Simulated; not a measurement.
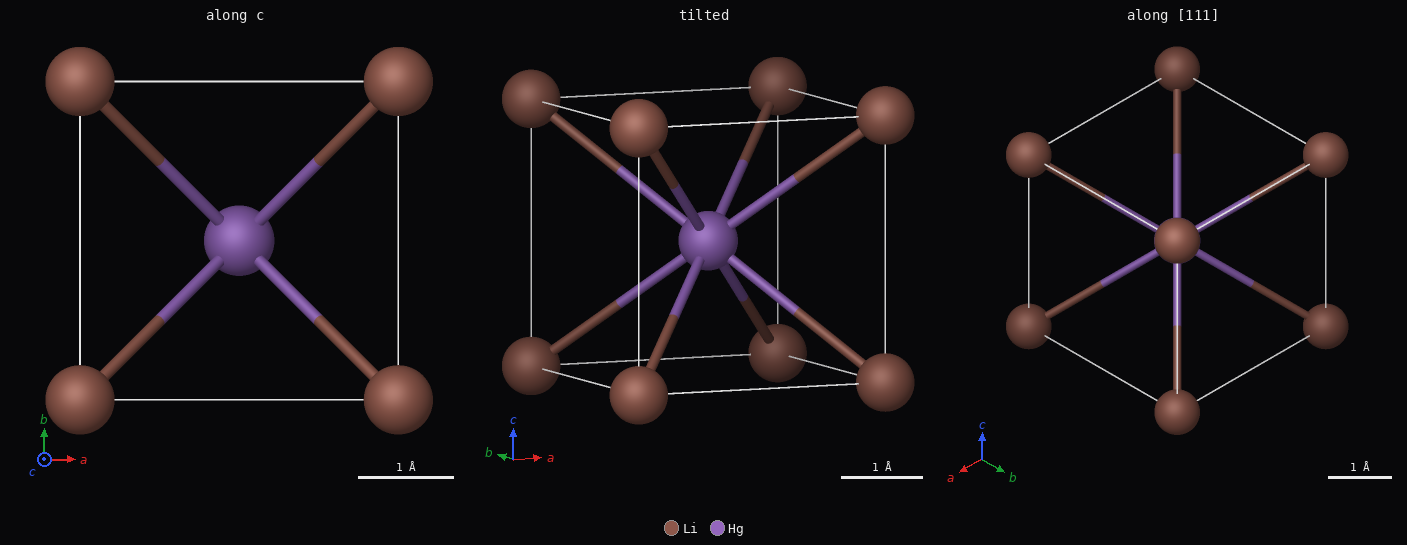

The crystal in a ball-and-stick representation, seen along the c axis, slightly off an axis and along [111]. Thin lines show the conventional unit cell, with boundary atoms drawn in all their periodic places.

The cell is given by a = 3.35 Å, b = 3.35 Å, c = 3.35 Å, α = 90.00°, β = 90.00°, γ = 90.00°.

The composition is LiHg.

Q: What is the Hermann-Mauguin symbol of the space group?

A: Pm-3m (No. 221), with Li on 1a and Hg on 1b.

Q: What is the name of this structure type?

A: Caesium chloride (CsCl, B2) type.

Q: What are the neighbours of Hg?

A: Eight Li in a cubic arrangement at about 2.9 Å.

Q: Describe the bonded network.

A: The bonds build a three-dimensional framework.

It goes back to a structure as deposited in the Crystallography Open Database. The cell was then strained or its atoms displaced on purpose. It was the input of a calculation with the program.

The run behind this (2 atoms in its input) took 2.7 s of wall time on one thread of Intel Xeon 6975P-C (Granite Rapids), with a peak memory of 0.46 GiB. The host was shared with other jobs. The program was a development build.
